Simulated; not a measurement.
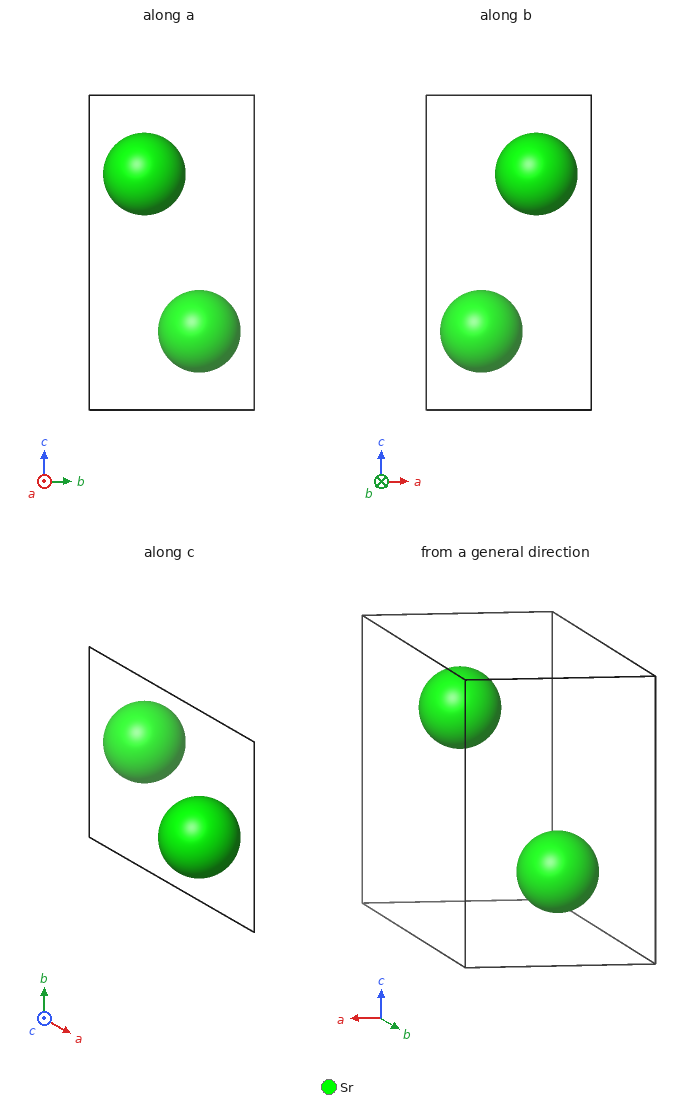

Spheres-only drawing of the structure, looking along the a axis, along the b axis, along the c axis and from a general direction. The conventional unit cell is outlined; an atom on or near a face, edge or corner is repeated at each equivalent position.

**How many atoms make up the cell?**

2 (strontium), counting shared atoms by their share.

**Which of the Bravais lattices applies?**

Primitive hexagonal.

**Determine the space group.**

P6_3/mmc (No. 194), with Sr on 2c.

**Identify the structure type.**

Hexagonal close-packed (Mg type).

The initial geometry was a structure listed in the Materials Project. The geometry was optimised with DFT r2SCAN, scalar-relativistic, plane waves, PAW.

Cost: the r2SCAN cell relaxation behind this (2 atoms in its input) needed 28 s (wall time) on 2 threads (processor not recorded). The program was a development build.
